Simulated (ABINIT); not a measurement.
**Ge: geometry relaxation (part 1 of 3)**

The run: geometry relaxation of Ge (1 atom in the cell). Method and program: Kohn-Sham DFT of a periodic cell, PBEsol, JTH PAW PBE v2.0, no spin polarisation (ABINIT 10.8.3).

The structure derives from a Materials Project entry.

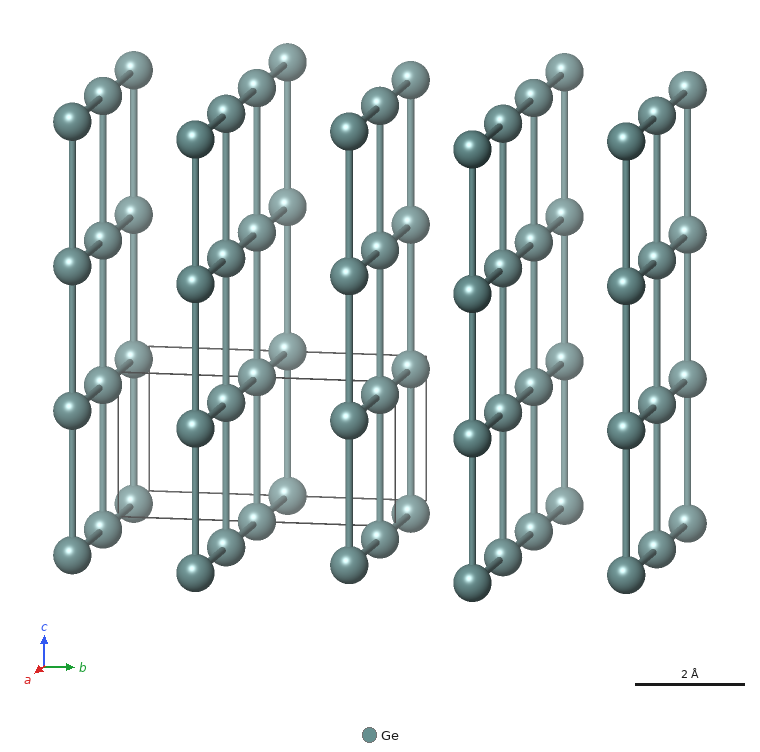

**Figure 1.** The starting structure (ball-and-stick view of the cell 2 times as large as that of the calculation, set on its symmetry axes, repeated 3 × 2 × 3, seen slightly off an axis). An atom can appear more than once, as a periodic image.

### Summary

| quantity | value |
| --- | --- |
| outcome | converged |
| space group (tolerance 0.01 Å) | Cmmm (65) |
| electrons treated | 14 |
| free energy | −2600.0680 eV |
| Fermi energy | 9.166 eV |
| gap on the k-point mesh | none (metallic) |
| pressure | 0.00 GPa |
| final volume | 18.47 Å³ |
| largest force (length of the vector) at the end | under 0.001 eV/Å |
| final cell | a = 2.833 Å, b = 2.833 Å, c = 2.674 Å, α = 90.00°, β = 90.00°, γ = 120.67° |
| hardware | 1 thread of Arm Neoverse V2, 24 GiB of memory available, shared host |
| wall time | 4.9 min |
| peak memory | 0.17 GiB |

### Input file
```
pp_dirpath "./"
pseudos "Ge.GGA_PBE-JTH.xml"

acell 3*1.0
rprim
     2.6402289653    -4.9142630227     0.0000000000
     2.6402289653     4.9142630227     0.0000000000
     0.0000000000     0.0000000000     5.0989176110
ntypat 1
znucl 32
natom 1
typat 1
xred
     0.5000000000     0.5000000000     0.0000000000
chkprim 0
chksymtnons 0
tolsym 1.0e-6

ecut 22.0
pawecutdg 44.0
pawxcdev 0

kptopt 1
ngkpt 11 11 10
nshiftk 1
shiftk 0.0 0.0 0.0

ixc -116133

nband 11
occopt 3
tsmear 0.00183747

nstep 100
tolvrs 1.0e-9

iomode 3
prtwf 0
prtden 0
prteig 0
prtebands 0

ionmov 22
ntime 60
tolmxf 0.0001
optcell 2
dilatmx 1.08
ecutsm 0.5
```

Launch command:
```bash
abinit run.abi > log 2>&1
```

### Log
```
.Version 10.8.3 of ABINIT
 Symmetries : space group Cm m m (# 65); Bravais oC (1-face-center ortho.)
================================================================================
 Values of the parameters that define the memory need of the present run
     intxc =       0    ionmov =      22      iscf =      17    lmnmax =      18
     lnmax =       6     mgfft =      27  mpssoang =       3    mqgrid =    3001
     natom =       1  nloc_mem =       2    nspden =       1   nspinor =       1
    nsppol =       1      nsym =       8    n1xccc =       1    ntypat =       1
    occopt =       3   xclevel =       2
       mpw =         834          nfft =       17496          nkpt =         216
 PAW method is used; the additional fine FFT grid is defined by:
   mgfftf=        36    nfftf =     46656
================================================================================
================================================================================

--------------------------------------------------------------------------------
------------- Echo of variables that govern the present computation ------------
--------------------------------------------------------------------------------
 -outvars: echo values of preprocessed input variables --------
            acell      1.0000000000E+00  1.0000000000E+00  1.0000000000E+00 Bohr
              amu      7.26100000E+01
          chkprim           0
      chksymtnons           0
          dilatmx      1.08000000E+00
             ecut      2.20000000E+01 Hartree
           ecutsm      5.00000000E-01 Hartree
           ionmov          22
                       outvar_i_n : Printing only first  50 k-points.
              ixc     -116133
                       outvar_i_n : Printing only first  50 k-points.
         kptrlatt       11    0    0      0   11    0      0    0   10
          kptrlen      5.09891761E+01
            natom           1
            nband          11
            ngfft          27      27      24
          ngfftdg          36      36      36
             nkpt         216
            nstep         100
             nsym           8
            ntime          60
           ntypat           1
                       prtocc : prtvol=0, do not print more k-points.
           occopt           3
          optcell           2
        pawecutdg      4.40000000E+01 Hartree
         pawxcdev           0
           prtden           0
        prtebands           0
           prteig           0
            prtwf           0
            rprim      2.6402289653E+00 -4.9142630227E+00  0.0000000000E+00
                       2.6402289653E+00  4.9142630227E+00  0.0000000000E+00
                       0.0000000000E+00  0.0000000000E+00  5.0989176110E+00
          spgroup          65
           tolmxf      1.00000000E-04
           tolsym      1.00000000E-06
           tolvrs      1.00000000E-09
           tsmear      1.83747000E-03 Hartree
            typat      1
           useylm           1
                       outvars : Printing only first  50 k-points.
           xangst      1.3971489991E+00  0.0000000000E+00  0.0000000000E+00
            xcart      2.6402289653E+00  0.0000000000E+00  0.0000000000E+00
             xred      5.0000000000E-01  5.0000000000E-01  0.0000000000E+00
            znucl       32.00000

================================================================================

 chkinp: Checking input parameters for consistency.

================================================================================
== DATASET  1 ==================================================================

--- !DatasetInfo
iteration_state: {dtset: 1, }
dimensions: {natom: 1, nkpt: 216, mband: 11, nsppol: 1, nspinor: 1, nspden: 1, mpw: 834, }
cutoff_energies: {ecut:  22.0, pawecutdg:  44.0, }
electrons: {nelect:   1.40000000E+01, charge:   0.00000000E+00, occopt:   3.00000000E+00, tsmear:   1.83747000E-03, }
meta: {optdriver: 0, ionmov: 22, optcell: 2, iscf: 17, paral_kgb: 0, }
...

 Real(R)+Recip(G) space primitive vectors, cartesian coordinates (Bohr,Bohr^-1):
 R(1)=  2.6402290 -4.9142630  0.0000000  G(1)=  0.1893775 -0.1017447  0.0000000
 R(2)=  2.6402290  4.9142630  0.0000000  G(2)=  0.1893775  0.1017447  0.0000000
 R(3)=  0.0000000  0.0000000  5.0989176  G(3)=  0.0000000  0.0000000  0.1961201
 Unit cell volume ucvol=  1.3231466E+02 bohr^3
 Angles (23,13,12)=  9.00000000E+01  9.00000000E+01  1.23505425E+02 degrees

 Coarse grid specifications (used for wave-functions):

 getcut: wavevector=  0.0000  0.0000  0.0000  ngfft=  27  27  24
         ecut(hartree)=     25.661   => boxcut(ratio)=   2.04411

 Fine grid specifications (used for densities):

 getcut: wavevector=  0.0000  0.0000  0.0000  ngfft=  36  36  36
         ecut(hartree)=     51.322   => boxcut(ratio)=   2.00109

--- Pseudopotential description ------------------------------------------------
- pspini: atom type   1  psp file is ./Ge.GGA_PBE-JTH.xml
 Pseudopotential format is: paw10
 basis_size (lnmax)=  6 (lmn_size= 18), orbitals=   0   0   1   1   2   2
 Spheres core radius: rc_sph= 2.30476891
 Shapefunction is SIN type: shapef(r)=[sin(pi*r/rshp)/(pi*r/rshp)]**2
 Radius for shape functions =  1.99988291
 Compensation charge density is not taken into account in XC energy/potential

   2.83683711E+02                                ecore*ucvol(ha*bohr**3)
--------------------------------------------------------------------------------

================================================================================

=== [ionmov=22] Limited-memory Broyden-Fletcher-Goldfarb-Shanno method
================================================================================

--- Iteration: ( 1/60) Internal Cycle: (1/1)
--------------------------------------------------------------------------------

---SELF-CONSISTENT-FIELD CONVERGENCE--------------------------------------------

--- !BeginCycle
iteration_state: {dtset: 1, itime: 1, icycle: 1, }
solver: {iscf: 17, nstep: 100, nline: 4, wfoptalg: 10, }
tolerances: {tolvrs: 1.00E-09, }
...

     iter   Etot(hartree)      deltaE(h)  residm     nres2
 ETOT  1  -95.219781450787    -9.522E+01 3.746E+00 1.002E+00
 ETOT  2  -95.550311075136    -3.305E-01 3.663E-01 7.580E-02
 ETOT  3  -95.550093988874     2.171E-04 2.667E-01 1.785E-02
 ETOT  4  -95.550049832365     4.416E-05 2.977E-02 2.214E-03
 ETOT  5  -95.550038079132     1.175E-05 1.879E-02 2.064E-04
 ETOT  6  -95.550038248437    -1.693E-07 5.722E-03 3.188E-05
 ETOT  7  -95.550038231546     1.689E-08 1.966E-03 1.765E-06
 ETOT  8  -95.550038281011    -4.946E-08 4.154E-04 6.100E-07
 ETOT  9  -95.550038276827     4.184E-09 8.989E-04 1.385E-08
 ETOT 10  -95.550038276965    -1.386E-10 8.385E-05 5.139E-09
 ETOT 11  -95.550038276941     2.431E-11 3.446E-04 1.055E-09
 ETOT 12  -95.550038276930     1.081E-11 3.888E-05 8.297E-11

 At SCF step   12       nres2   =  8.30E-11 < tolvrs=  1.00E-09 =>converged.

 Cartesian components of stress tensor (hartree/bohr^3)
  sigma(1 1)=  8.20321256E-05  sigma(3 2)=  0.00000000E+00
  sigma(2 2)=  1.90609266E-04  sigma(3 1)=  0.00000000E+00
  sigma(3 3)=  1.18447769E-04  sigma(2 1)=  0.00000000E+00

--- !ResultsGS
iteration_state: {dtset: 1, itime: 1, icycle: 1, }
comment   : Summary of ground state results
lattice_vectors:
- [  2.6402290,  -4.9142630,   0.0000000, ]
- [  2.6402290,   4.9142630,   0.0000000, ]
- [  0.0000000,   0.0000000,   5.0989176, ]
lattice_lengths: [   5.57860,    5.57860,    5.09892, ]
lattice_angles: [ 90.000,  90.000, 123.505, ] # degrees, (23, 13, 12)
lattice_volume:   1.3231466E+02
convergence: {deltae:  1.081E-11, res2:  8.297E-11, residm:  3.888E-05, diffor: null, }
etotal    :  -9.55500383E+01
entropy   :   0.00000000E+00
fermie    :   3.05387632E-01
cartesian_stress_tensor: # hartree/bohr^3
- [  8.20321256E-05,   0.00000000E+00,   0.00000000E+00, ]
- [  0.00000000E+00,   1.90609266E-04,   0.00000000E+00, ]
- [  0.00000000E+00,   0.00000000E+00,   1.18447769E-04, ]
pressure_GPa:  -3.8354E+00
xred      :
- [  5.0000E-01,   5.0000E-01,   0.0000E+00, Ge]
cartesian_forces: # hartree/bohr
- [ -0.00000000E+00,  -0.00000000E+00,  -0.00000000E+00, ]
force_length_stats: {min:   0.00000000E+00, max:   0.00000000E+00, mean:   0.00000000E+00, }
...

 Integrated electronic density in atomic spheres:
 ------------------------------------------------
 Atom  Sphere_radius  Integrated_density
    1        2.30477         12.19280579

---OUTPUT-----------------------------------------------------------------------

 Cartesian coordinates (xcart) [bohr]
  2.64022896530000E+00  0.00000000000000E+00  0.00000000000000E+00
 Reduced coordinates (xred)
  5.00000000000000E-01  5.00000000000000E-01  0.00000000000000E+00
 Cartesian forces (fcart) [Ha/bohr]; max,rms= 0.00000E+00 0.00000E+00 (free atoms)
 -0.00000000000000E+00 -0.00000000000000E+00 -0.00000000000000E+00
 Gradient of E wrt nuclear positions in reduced coordinates (gred)
 -0.00000000000000E+00  0.00000000000000E+00  0.00000000000000E+00
 Scale of Primitive Cell (acell) [bohr]
  1.00000000000000E+00  1.00000000000000E+00  1.00000000000000E+00
 Real space primitive translations (rprimd) [bohr]
  2.64022896530000E+00 -4.91426302270000E+00  0.00000000000000E+00
  2.64022896530000E+00  4.91426302270000E+00  0.00000000000000E+00
  0.00000000000000E+00  0.00000000000000E+00  5.09891761100000E+00
 Unitary Cell Volume (ucvol) [Bohr^3]=  1.32314664154100E+02
 Angles (23,13,12)= [degrees]
  9.00000000000000E+01  9.00000000000000E+01  1.23505424869444E+02
 Lengths [Bohr]
  5.57860108320049E+00  5.57860108320049E+00  5.09891761100000E+00
 Stress tensor in cartesian coordinates (strten) [Ha/bohr^3]
  8.20321255872031E-05  0.00000000000000E+00  0.00000000000000E+00
  0.00000000000000E+00  1.90609265779115E-04  0.00000000000000E+00
  0.00000000000000E+00  0.00000000000000E+00  1.18447769111976E-04
 Total energy (etotal) [Ha]= -9.55500382769303E+01

--- Iteration: ( 2/60) Internal Cycle: (1/1)
--------------------------------------------------------------------------------

---SELF-CONSISTENT-FIELD CONVERGENCE--------------------------------------------

--- !BeginCycle
iteration_state: {dtset: 1, itime: 2, icycle: 1, }
solver: {iscf: 17, nstep: 100, nline: 4, wfoptalg: 10, }
tolerances: {tolvrs: 1.00E-09, }
...

     iter   Etot(hartree)      deltaE(h)  residm     nres2
 ETOT  1  -95.551013500515    -9.555E+01 2.590E+02 2.772E-01
 ETOT  2  -95.550384579220     6.289E-04 1.558E-01 2.404E-02
 ETOT  3  -95.550275326856     1.093E-04 2.812E-01 4.989E-03
 ETOT  4  -95.550247151264     2.818E-05 1.898E-01 3.832E-04
 ETOT  5  -95.550245247629     1.904E-06 3.055E-01 3.849E-05
 ETOT  6  -95.550245283147    -3.552E-08 3.632E-03 4.748E-06
 ETOT  7  -95.550245264833     1.831E-08 3.633E-04 2.307E-07
 ETOT  8  -95.550245265206    -3.735E-10 3.604E-05 3.008E-08
 ETOT  9  -95.550245265165     4.175E-11 3.779E-05 4.322E-09
 ETOT 10  -95.550245265140     2.444E-11 2.248E-05 1.593E-10

 At SCF step   10       nres2   =  1.59E-10 < tolvrs=  1.00E-09 =>converged.

 Cartesian components of stress tensor (hartree/bohr^3)
  sigma(1 1)=  6.10715273E-05  sigma(3 2)=  0.00000000E+00
  sigma(2 2)=  1.64471574E-04  sigma(3 1)=  0.00000000E+00
  sigma(3 3)=  9.35696231E-05  sigma(2 1)=  0.00000000E+00

--- !ResultsGS
iteration_state: {dtset: 1, itime: 2, icycle: 1, }
comment   : Summary of ground state results
lattice_vectors:
- [  2.6337315,  -4.8861619,   0.0000000, ]
- [  2.6337315,   4.8861619,   0.0000000, ]
- [  0.0000000,   0.0000000,   5.0807989, ]
lattice_lengths: [   5.55078,    5.55078,    5.08080, ]
lattice_angles: [ 90.000,  90.000, 123.349, ] # degrees, (23, 13, 12)
lattice_volume:   1.3076796E+02
convergence: {deltae:  2.444E-11, res2:  1.593E-10, residm:  2.248E-05, diffor: null, }
etotal    :  -9.55502453E+01
entropy   :   0.00000000E+00
fermie    :   3.10940507E-01
cartesian_stress_tensor: # hartree/bohr^3
- [  6.10715273E-05,   0.00000000E+00,   0.00000000E+00, ]
- [  0.00000000E+00,   1.64471574E-04,   0.00000000E+00, ]
- [  0.00000000E+00,   0.00000000E+00,   9.35696231E-05, ]
pressure_GPa:  -3.1295E+00
xred      :
- [  5.0000E-01,   5.0000E-01,   0.0000E+00, Ge]
cartesian_forces: # hartree/bohr
- [ -0.00000000E+00,  -0.00000000E+00,  -0.00000000E+00, ]
force_length_stats: {min:   0.00000000E+00, max:   0.00000000E+00, mean:   0.00000000E+00, }
...

 Integrated electronic density in atomic spheres:
 ------------------------------------------------
 Atom  Sphere_radius  Integrated_density
    1        2.30477         12.20226659

---OUTPUT-----------------------------------------------------------------------
```
